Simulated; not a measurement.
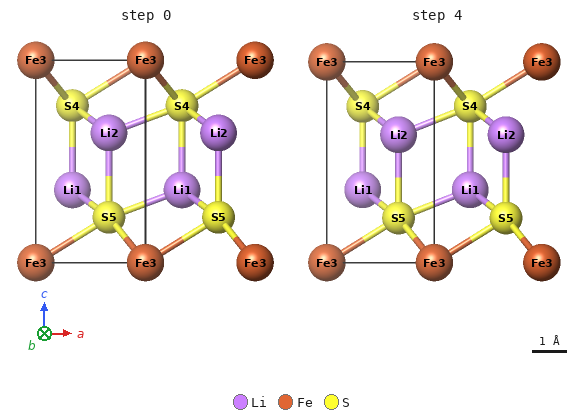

The structure of a crystal of Li$_{2}$FeS$_{2}$ (set up in P-3m1) before (left) and after (right) a relaxation, at one scale.

Style: ball-and-stick. Shown: the cell of the calculation, repeated 2 × 1 × 1 with one cell outlined, along the b axis.

Method: DFT PBEsol, scalar-relativistic, plane waves, PAW. Settings: plane-wave cutoff 420 eV; k-point mesh 12 × 12 × 6; occupations gaussian; smearing width 0.1 eV; collinear spin; cell and atoms relaxed; force threshold 0.005 eV/Å; at most 80 steps.

Describe what moved and what it gained.

The energy falls by 7.5 meV per atom in 3 accepted moves (4 points after the start). The largest force component goes from 0.19 to 0.0032 eV/Å. Pressure: −2.96 GPa at the start and 0.02 GPa at the end. At 1 point the geometry stayed and the basis and grid were re-selected for the new cell (energy shift of 0.1 meV per atom at most each time). The largest moves relative to the cell, 0.022 Å, are those of Li1 and Li2. Li2 goes along −c. Largest moves by element: Li 0.022 Å, S 0.013 Å. Fe stays in place. The drawn cell changes as follows: a = b 3.806 → 3.732 Å (−1.9 %), c 6.085 → 6.037 Å (−0.8 %); the volume changes by −4.6 %. Among the contacts that change: Fe3–S4 2.586 → 2.537 Å, Li1–S4 2.536 → 2.506 Å, Li1–S5 2.346 → 2.317 Å. The space group stays P-3m1 (No. 164). The run took 33 s on 2 threads of Intel(R) Xeon(R) 6975P-C (Granite Rapids), with other jobs on the host, peak memory 0.66 GiB.
